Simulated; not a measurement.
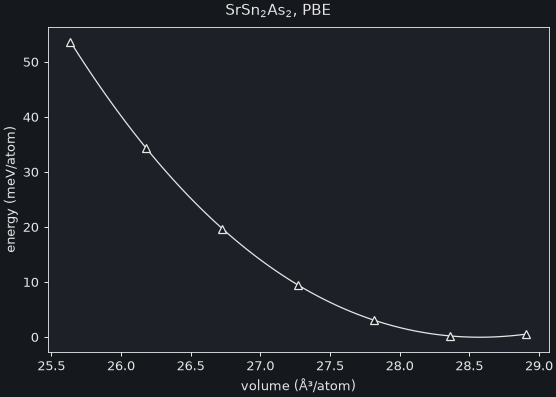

The plot gives the computed energy against volume for SrSn₂As₂, space group R3m (No. 160).

The given structure:
```
Sn Sr As
1.0
     2.10200    1.21359    8.90933
    -2.10200    1.21359    8.90933
     0.00000   -2.42718    8.90933
Sn Sr As
2 1 2
Direct
  0.41690 0.41690 0.41690
  0.00000 0.00000 0.00000
  0.20820 0.20820 0.20820
  0.80000 0.80000 0.80000
  0.61520 0.61520 0.61520
```

Calculation: plane-wave DFT, no spin polarisation; energies at scaled volumes of the given cell, shape and fractions fixed, counted from the fit's minimum, third-order Birch-Murnaghan fit. Level: PBE.

| setting | value |
| --- | --- |
| k mesh | 7×7×7 |
| occupations | Fermi–Dirac |
| smearing width | 0.05 eV |
| potentials | built-in PAW |
| wave cutoff | 420 eV |
| density cutoff | 1680 eV |

From this curve and the settings, what does the calculation give for the pressure at the same points?

The pressure falls from 6.44 GPa at volume 25.64 Å³/atom to −0.54 GPa at 28.91 Å³/atom, and changes sign near 28.58 Å³/atom.

```csv
volume (Å³/atom),pressure (GPa)
25.64,6.44
26.18,4.96
26.73,3.63
27.27,2.42
27.82,1.33
28.36,0.35
28.91,-0.54
```

Keep in mind: the atomic fractions, and in a volume scan the shape, are frozen while scaling, which makes layered, chain and framework solids too stiff.

The PBE equation of state behind this (5 atoms in its input) took 2 min (wall time) on 2 threads of Arm Neoverse V1. The host was shared, and the program was a development build.
